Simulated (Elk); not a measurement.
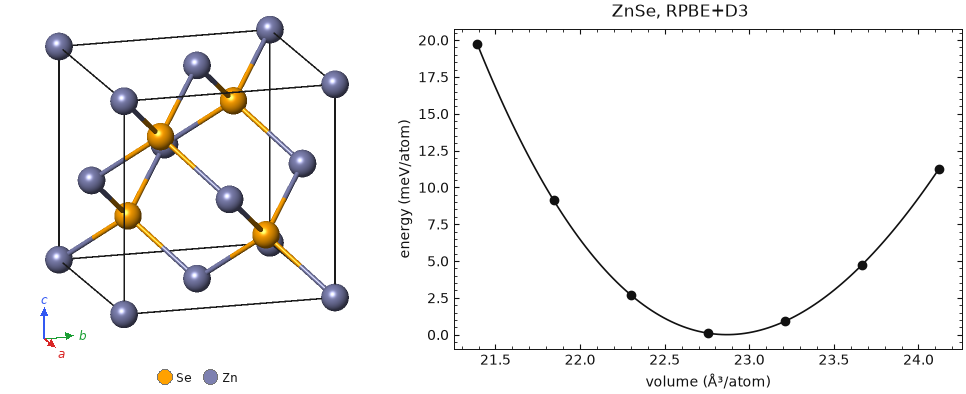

The plot gives the computed energy against volume for ZnSe, space group F-43m (No. 216). The conventional cell is drawn beside the plot.

The given structure:
```xyz
2
Lattice="0.0000 2.8338 2.8338 2.8338 0.0000 2.8338 2.8338 2.8338 0.0000" Properties=species:S:1:pos:R:3 pbc="T T T"
Se    4.2507    4.2507    4.2507
Zn    0.0000    0.0000    0.0000
```

Method: all-electron LAPW DFT, no spin polarisation; energies at scaled volumes of the given cell, shape and fractions fixed, counted from the fit's minimum, third-order Birch-Murnaghan fit (Elk 11.2.3 (patched build)). Level: RPBE with D3.

k mesh 8×8×8; occupations Fermi–Dirac; smearing width 0.05 eV; potentials APW+lo converged; program settings rgkmax 10.

This calculation gives: equilibrium volume 22.87 Å³/atom and bulk modulus 58.3 GPa.

Now the level changes from RPBE with D3 to RPBE with D4. How do these quantities change?

The equilibrium volume falls from 22.87 to 22.48 Å³/atom (−1.7 %) and the bulk modulus rises from 58.3 to 62.1 GPa (+6.5 %).

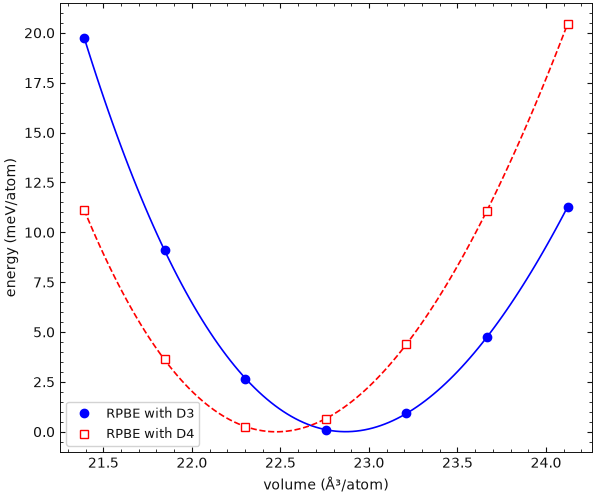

The two results together.

V0 and the bulk modulus come from third-order Birch–Murnaghan fits.

The RPBE+D3 equation of state behind this (2 atoms in its input) took 21 min of wall time on 2 threads of Arm Neoverse V1. The host was shared, so the time is rough.
